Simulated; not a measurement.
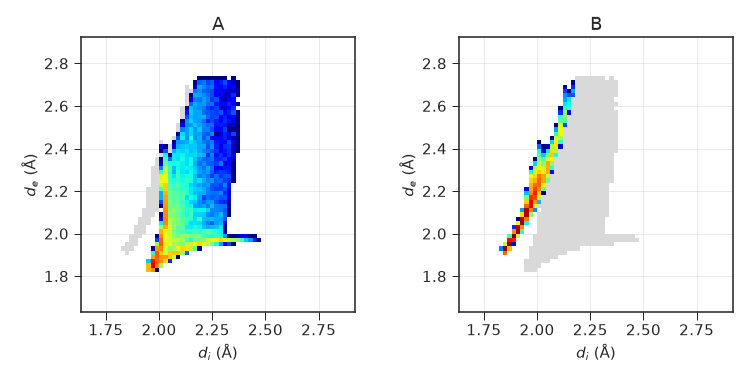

Fingerprint plots of the Hirshfeld surface computed for one TeBr$_{6}$ unit (covalently bonded non-metal atoms) in Rb$_{2}$TeBr$_{6}$ in space group Fm-3m, each panel colouring one kind of contact over the whole plot in grey. The kinds are Br···Br, Br···Rb, in shuffled order.

The surface is where the fragment's share of the procrystal density (the sum of the densities of spherically averaged neutral Hartree-Fock atoms) equals one half. d_i and d_e are the distances from the surface to the nearest nucleus inside and outside. From Rb on the atoms have core potentials, so only their outer electrons count.

The cell is taken from the end point of a relaxation with DFT PBEsol, scalar-relativistic, plane waves, PAW.

```xyz
36
Lattice="10.7152 0.0000 0.0000 0.0000 10.7152 0.0000 0.0000 0.0000 10.7152" Properties=species:S:1:pos:R:3 pbc="T T T"
Rb    2.6788    2.6788    8.0364
Rb    2.6788    8.0364    8.0364
Te    0.0000    0.0000    0.0000
Br    5.3576    2.6562    0.0000
Br    5.3576    0.0000    8.0590
Br    0.0000    0.0000    8.0138
Br    5.3576    8.0590    0.0000
Br    8.0138    0.0000    0.0000
Br    2.7014    0.0000    0.0000
Rb    2.6788    8.0364    2.6788
Rb    2.6788    2.6788    2.6788
Te    0.0000    5.3576    5.3576
Br    5.3576    8.0138    5.3576
Br    5.3576    5.3576    2.7014
Br    0.0000    5.3576    2.6562
Br    5.3576    2.7014    5.3576
Br    8.0138    5.3576    5.3576
Br    2.7014    5.3576    5.3576
Rb    8.0364    2.6788    2.6788
Rb    8.0364    8.0364    2.6788
Te    5.3576    0.0000    5.3576
Br    0.0000    2.6562    5.3576
Br    0.0000    0.0000    2.7014
Br    5.3576    0.0000    2.6562
Br    0.0000    8.0590    5.3576
Br    2.6562    0.0000    5.3576
Br    8.0590    0.0000    5.3576
Rb    8.0364    8.0364    8.0364
Rb    8.0364    2.6788    8.0364
Te    5.3576    5.3576    0.0000
Br    0.0000    8.0138    0.0000
Br    0.0000    5.3576    8.0590
Br    5.3576    5.3576    8.0138
Br    0.0000    2.7014    0.0000
Br    2.6562    5.3576    0.0000
Br    8.0590    5.3576    0.0000
```

Which panel shows which contact, and what share of the surface does each take?

A: Br···Rb, 52 % of the area, smallest d_i + d_e about 3.8 Å. B: Br···Br, 48 % of the area, smallest d_i + d_e about 3.8 Å.

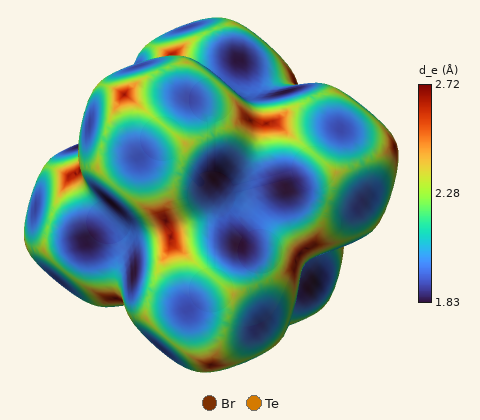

Hirshfeld surface computed for one TeBr$_{6}$ unit (covalently bonded non-metal atoms) in Rb₂TeBr₆ (Fm-3m), coloured by d_e.

Cost: a run of the PBEsol cell relaxation behind this (9 atoms in its input) took 18 s of wall time on 2 threads of AMD EPYC 9R45 (Zen 5), with a peak memory of 0.74 GiB. The command was `dft run input.yaml --threads 2 --pin off --max-ram 5120MiB --backend cpu --events-out ev --progress --plain --runs-dir out`. The host was shared, so the time is rough. The program was a development build.
